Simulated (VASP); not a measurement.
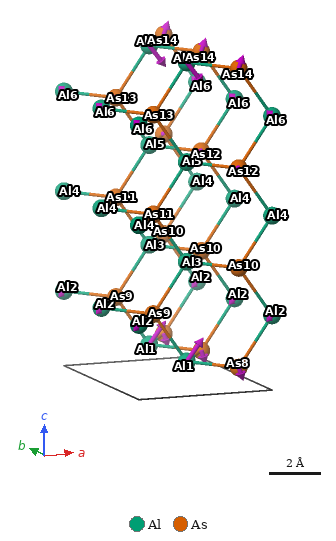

A relaxation of a slab of composition AlAs. The starting structure is drawn; purple arrows show the displacements, magnified 2 times.

A ball-and-stick model of the 1 × 2 repeat of the cell, outlined in the plane, without the vacuum, seen slightly off an axis.

The run lets the atoms move in a fixed cell.

All numbers below come from Kohn-Sham DFT of a periodic cell, PBEsol, VASP PAW PBE potentials, recommended (VASP).

Input file:
```
  PREC = Accurate
  ENCUT = 520
  EDIFF = 1E-6
  ISMEAR = 0
  SIGMA = 0.05
  LREAL = False
  LASPH = True
  NELM = 80
  ALGO = Normal
  ISIF = 2
  LWAVE = False
  LCHARG = False
  LDIPOL = True
  IDIPOL = 3
  DIPOL = 0.5 0.5 0.500
  GGA = PS
  IBRION = 2
  NSW = 100
  EDIFFG = -0.015
  KPAR = 8
```

Run as
```bash
cat potpaw_PBE.64/Al/POTCAR potpaw_PBE.64/As/POTCAR > POTCAR
mpirun -np 8 vasp_std > vasp.out
```

**Which element moves most?**

Aluminium: up to 0.58 Å, against 0.29 Å for arsenic.

**Describe the change and its energy.**

The largest moves relative to the structure's centre, 0.58 Å, are those of Al1 and Al7. Al7 goes at 38° to the normal (−c side). By element the largest moves are Al 0.58 Å, As 0.29 Å. The lattice vectors keep their values. Near-neighbour distances that change, for instance: Al2–As10 2.451 → 2.489 Å, Al1–As9 2.451 → 2.424 Å, Al1–As8 2.451 → 2.426 Å, Al3–As9 2.451 → 2.472 Å. Bond angles that change, for instance: Al6–As14–Al7 109.5° → 88.2°, Al5–As13–Al7 109.5° → 93.8°, As8–Al1–As9 109.5° → 124.1°. Over 19 geometry steps the energy falls by 1.463 eV per cell of the calculation. The largest force component goes from 1.3 to 0.012 eV/Å.

Time and hardware: the PBEsol relaxation behind this (14 atoms in its input) took 15 min of wall time on 8 MPI ranks of Intel Xeon Platinum 8488C (Sapphire Rapids). The host was shared, so the time is rough.
